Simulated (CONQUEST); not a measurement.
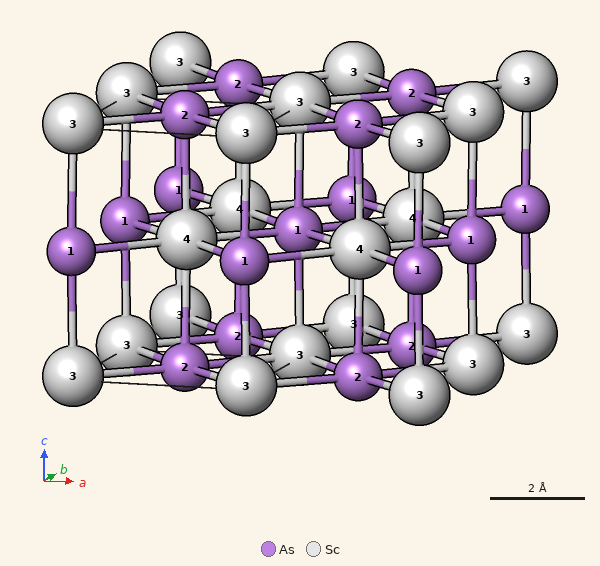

Fig. 1: The starting structure (ball-and-stick view of the cell of the calculation, repeated 2 × 2 × 1, seen slightly off an axis; atoms are numbered from 1 in the order of the input). Near neighbours in the crystal (not all of them lie inside the picture): As has 6 Sc at 2.67 to 2.79 Å; Sc has 6 As at 2.67 to 2.79 Å.

**Run report: ScAs, geometry relaxation (part 1 of 2)**

- system: ScAs (P1, 4 atoms in the cell)
- method: Kohn-Sham DFT of a periodic cell, PBEint, PseudoDojo NC PBE, no spin polarisation (CONQUEST 1.3)

The structure derives from an entry of the Crystallography Open Database.

## Input
```
IO.Title ScAs
IO.Coordinates coords.dat
IO.FractionalAtomicCoords F
IO.Iprint 2
IO.Iprint_init 1
General.NumberOfSpecies 2
General.PseudopotentialType hamann
General.FunctionalType -60062
General.DifferentFunctional T
AtomMove.TypeOfRun cg
AtomMove.FullStress T
Grid.GridCutoff 150
DM.SolutionMethod diagon
Diag.MPMesh T
Diag.GammaCentred T
Diag.MPMeshX 7
Diag.MPMeshY 7
Diag.MPMeshZ 5
Diag.kT 0.00734986
minE.SCTolerance 1e-6
Diag.SmearingType 1
Diag.MPOrder 1
SC.MaxIters 100
IO.AtomChargeOutput T
General.PartitionMethod Hilbert
SC.LateStageReset 2
AtomMove.NumSteps 30
AtomMove.WriteExtXYZ T
AtomMove.OutputFreq 1
AtomMove.WriteXSF F
AtomMove.MaxForceTol 5e-4
AtomMove.CGLineMin safe
IO.DumpChargeDensity T
IO.DumpTotPot T
%block ChemicalSpeciesLabel
1 74.920 As
2 44.960 Sc
%endblock
```

Launch command:
```bash
Conquest
```

## Log
```
Simulation cell dimensions:     7.3012 a0 x     7.3012 a0 x    10.3255 a0

      Atomic coordinates (a0)
         Atom         X         Y         Z  Species
            1    0.0257    0.0296    5.2678        1
            2    3.6763    3.6802    0.1050        1
            3    0.0612    0.1575    0.1501        2
            4    3.7118    3.8081    5.3128        2

         Monkhorst-Pack mesh:   7 x   7 x   5 gamma-centred
        This calculation includes non-local pseudopotentials,
         with a maximum core radius of      8.11966410

    Job title: ScAs
    Job to be run: CG atomic relaxation

    Ground state search:
      Support functions represented with PAO basis
      1:1 PAO to SF mapping
      Non-spin-polarised electrons
      Solving for the K matrix using diagonalisation
      Using order  1 Methfessel-Paxton smearing

    Integration grid size:     48 x   48 x   60

    Integration grid spacing:  0.152 a0 x 0.152 a0 x 0.172 a0

    Number of species:  2
    --------------------------------------------------------
    |   #  mass (au)  Charge (e)  SF Rad (a0)  NSF  Label  |
    --------------------------------------------------------
    |   1     74.920      15.000        7.228    9  As     |
    |   2     44.960      11.000        8.432   10  Sc     |
    --------------------------------------------------------
          SCF tolerance:                 0.00000100
          SCF iterations:               100

    LibXC version:  6. 2. 2
    Using the GGA functional PBE for hybrid interfaces
    Using the GGA functional PBE for hybrid interfaces

           radial cut-off to be used is taken to be max PAO cut-off radius for this species:    6.962356

           greatest ang. mom. for making density from PAOs:  2

           radial cut-off to be used is taken to be max PAO cut-off radius for this species:    8.119664

           greatest ang. mom. for making density from PAOs:  2
    Minimum blocs/proc is     2160. Maximum blocs/proc is     2160
    set_atom_dens: In set_atomic_density, electrons :      52.000000000000
 matrix_size & matrix_size_padH =           38          38

    Screened ion int: energy:    -235.362306487612 Ha

    cg_run: starting relaxation with safemin line minimisation
    cg_run: Tolerance:   0.0005 Ha/a0 Maximum steps:   30
      PulayMixSC: Starting Pulay mixing, A_up =  0.500 A_dn =  0.500
      PulayMixSC: Spin non-polarised calculation.
          Harris-Foulkes Energy            :      -308.399688715721197 Ha
          Free Energy (E-TS)               :      -308.399725771251269 Ha
      PulayMixSC: Pulay iteration     1 residual:              0.21909E-02
          Harris-Foulkes Energy            :      -308.379664535356710 Ha
          Free Energy (E-TS)               :      -308.379704459328593 Ha
      PulayMixSC: Pulay iteration     2 residual:              0.14587E-02
          Harris-Foulkes Energy            :      -308.370175722539329 Ha
          Free Energy (E-TS)               :      -308.370137608479411 Ha
      PulayMixSC: Pulay iteration     3 residual:              0.43945E-03
          Harris-Foulkes Energy            :      -308.369902139959947 Ha
          Free Energy (E-TS)               :      -308.369887733440805 Ha
      PulayMixSC: Pulay iteration     4 residual:              0.99122E-04
          Harris-Foulkes Energy            :      -308.369854150758670 Ha
          Free Energy (E-TS)               :      -308.369827849737874 Ha
      PulayMixSC: Pulay iteration     5 residual:              0.17219E-04
          Harris-Foulkes Energy            :      -308.369850490660838 Ha
          Free Energy (E-TS)               :      -308.369825495096393 Ha
      PulayMixSC: Pulay iteration     6 residual:              0.24672E-05
          Harris-Foulkes Energy            :      -308.369850830769110 Ha
          Free Energy (E-TS)               :      -308.369826035959704 Ha
      PulayMixSC: Pulay iteration     7 residual:              0.26201E-06
      PulayMixSC: Reached SCF tolerance of  0.26201E-06 after      7 iterations
      | Number of electrons      =        52.000047
      | GS Energy with kT -> 0   =      -308.369834300896173 Ha
      | Free Energy as E-TS      =      -308.369826035959704 Ha
      |* Harris-Foulkes energy   =      -308.369850830769110 Ha
      |* DFT total energy        =      -308.369850829421011 Ha

      force: Forces on atoms (Ha/a0)
      force:  Atom   X              Y              Z
      force:     1   0.0021481414   0.0076238208   0.0028873837
      force:     2   0.0021481414   0.0076238208   0.0028873837
      force:     3  -0.0020748363  -0.0076290203  -0.0026954375
      force:     4  -0.0020748363  -0.0076290203  -0.0026954375

      force: Maximum force :        0.00762902(Ha/a0) on atom         3 in y direction
      force: Force Residual:        0.00839185 Ha/a0
      force: Total stress:          1.12742551    -0.15393524     0.03519162 GPa
                            -0.15393524     1.58021728     0.08436475
                             0.03519162     0.08436475     1.45088651
      force: Average pressure:     -1.38617643 GPa

      get_E_and_F: Change in energy during last step of electronic optimisation: -0.34011E-06

    GeomOpt - Iter:    0 MaxF:   0.00762902 Ha/a0 E:    -308.36985083 Ha dE:     0.00000000 Ha

    cg_run: gamma =   0.00000000

      safemin: seeking bracketing triplet of points

      PulayMixSC: Starting Pulay mixing, A_up =  0.500 A_dn =  0.500
      PulayMixSC: Spin non-polarised calculation.
          Harris-Foulkes Energy            :      -308.370037135845052 Ha
          Free Energy (E-TS)               :      -308.370014840099429 Ha
      PulayMixSC: Pulay iteration     1 residual:              0.97125E-05
          Harris-Foulkes Energy            :      -308.370036475345330 Ha
          Free Energy (E-TS)               :      -308.370014181139027 Ha
      PulayMixSC: Pulay iteration     2 residual:              0.40555E-05
          Harris-Foulkes Energy            :      -308.370036500286858 Ha
          Free Energy (E-TS)               :      -308.370014215337903 Ha
      PulayMixSC: Pulay iteration     3 residual:              0.11945E-05
          Harris-Foulkes Energy            :      -308.370036971025399 Ha
          Free Energy (E-TS)               :      -308.370014668726469 Ha
      PulayMixSC: Pulay iteration     4 residual:              0.90712E-07
      PulayMixSC: Reached SCF tolerance of  0.90712E-07 after      4 iterations
      | Number of electrons      =        52.000046
      | GS Energy with kT -> 0   =      -308.370022102826113 Ha
      | Free Energy as E-TS      =      -308.370014668726469 Ha
      |* Harris-Foulkes energy   =      -308.370036971025399 Ha
      |* DFT total energy        =      -308.370036970852823 Ha
      get_E_and_F: Change in energy during last step of electronic optimisation: -0.47074E-06
      PulayMixSC: Starting Pulay mixing, A_up =  0.500 A_dn =  0.500
      PulayMixSC: Spin non-polarised calculation.
          Harris-Foulkes Energy            :      -308.370206640674894 Ha
          Free Energy (E-TS)               :      -308.370187399117526 Ha
      PulayMixSC: Pulay iteration     1 residual:              0.97033E-05
          Harris-Foulkes Energy            :      -308.370206361821147 Ha
          Free Energy (E-TS)               :      -308.370187188661930 Ha
      PulayMixSC: Pulay iteration     2 residual:              0.40532E-05
          Harris-Foulkes Energy            :      -308.370206117480848 Ha
          Free Energy (E-TS)               :      -308.370186889840568 Ha
      PulayMixSC: Pulay iteration     3 residual:              0.12283E-05
          Harris-Foulkes Energy            :      -308.370206362972908 Ha
          Free Energy (E-TS)               :      -308.370187212650535 Ha
      PulayMixSC: Pulay iteration     4 residual:              0.41033E-06
      PulayMixSC: Reached SCF tolerance of  0.41033E-06 after      4 iterations
      | Number of electrons      =        52.000046
      | GS Energy with kT -> 0   =      -308.370193596091326 Ha
      | Free Energy as E-TS      =      -308.370187212650535 Ha
      |* Harris-Foulkes energy   =      -308.370206362972908 Ha
      |* DFT total energy        =      -308.370206359340727 Ha
      get_E_and_F: Change in energy during last step of electronic optimisation: -0.24549E-06
      PulayMixSC: Starting Pulay mixing, A_up =  0.500 A_dn =  0.500
      PulayMixSC: Spin non-polarised calculation.
          Harris-Foulkes Energy            :      -308.370496956676504 Ha
          Free Energy (E-TS)               :      -308.370484341635745 Ha
      PulayMixSC: Pulay iteration     1 residual:              0.19458E-04
          Harris-Foulkes Energy            :      -308.370495630237713 Ha
          Free Energy (E-TS)               :      -308.370483463855294 Ha
      PulayMixSC: Pulay iteration     2 residual:              0.81901E-05
          Harris-Foulkes Energy            :      -308.370496450196754 Ha
          Free Energy (E-TS)               :      -308.370483874864192 Ha
      PulayMixSC: Pulay iteration     3 residual:              0.31422E-05
          Harris-Foulkes Energy            :      -308.370495736337830 Ha
          Free Energy (E-TS)               :      -308.370483563150856 Ha
      PulayMixSC: Pulay iteration     4 residual:              0.15116E-05
          Harris-Foulkes Energy            :      -308.370496096061743 Ha
          Free Energy (E-TS)               :      -308.370483751304619 Ha
      PulayMixSC: Pulay iteration     5 residual:              0.32576E-07
      PulayMixSC: Reached SCF tolerance of  0.32576E-07 after      5 iterations
      | Number of electrons      =        52.000046
      | GS Energy with kT -> 0   =      -308.370487866223698 Ha
      | Free Energy as E-TS      =      -308.370483751304619 Ha
      |* Harris-Foulkes energy   =      -308.370496096061743 Ha
      |* DFT total energy        =      -308.370496096060492 Ha
      get_E_and_F: Change in energy during last step of electronic optimisation: -0.35972E-06
      PulayMixSC: Starting Pulay mixing, A_up =  0.500 A_dn =  0.500
      PulayMixSC: Spin non-polarised calculation.
          Harris-Foulkes Energy            :      -308.370886761476754 Ha
          Free Energy (E-TS)               :      -308.370885230990837 Ha
      PulayMixSC: Pulay iteration     1 residual:              0.38670E-04
          Harris-Foulkes Energy            :      -308.370882643029063 Ha
          Free Energy (E-TS)               :      -308.370881510498236 Ha
      PulayMixSC: Pulay iteration     2 residual:              0.16130E-04
          Harris-Foulkes Energy            :      -308.370882571567847 Ha
          Free Energy (E-TS)               :      -308.370881069713391 Ha
      PulayMixSC: Pulay iteration     3 residual:              0.51089E-05
          Harris-Foulkes Energy            :      -308.370882147935163 Ha
          Free Energy (E-TS)               :      -308.370881147603768 Ha
      PulayMixSC: Pulay iteration     4 residual:              0.22302E-05
          Harris-Foulkes Energy            :      -308.370882091866520 Ha
          Free Energy (E-TS)               :      -308.370880800208568 Ha
      PulayMixSC: Pulay iteration     5 residual:              0.63907E-07
      PulayMixSC: Reached SCF tolerance of  0.63907E-07 after      5 iterations
      | Number of electrons      =        52.000048
      | GS Energy with kT -> 0   =      -308.370881230761199 Ha
      | Free Energy as E-TS      =      -308.370880800208568 Ha
      |* Harris-Foulkes energy   =      -308.370882091866520 Ha
      |* DFT total energy        =      -308.370882091852764 Ha
      get_E_and_F: Change in energy during last step of electronic optimisation:  0.56069E-07
      PulayMixSC: Starting Pulay mixing, A_up =  0.500 A_dn =  0.500
      PulayMixSC: Spin non-polarised calculation.
          Harris-Foulkes Energy            :      -308.370908542358279 Ha
          Free Energy (E-TS)               :      -308.370906681116423 Ha
      PulayMixSC: Pulay iteration     1 residual:              0.77270E-04
          Harris-Foulkes Energy            :      -308.370891744275468 Ha
          Free Energy (E-TS)               :      -308.370890499264192 Ha
      PulayMixSC: Pulay iteration     2 residual:              0.32177E-04
```
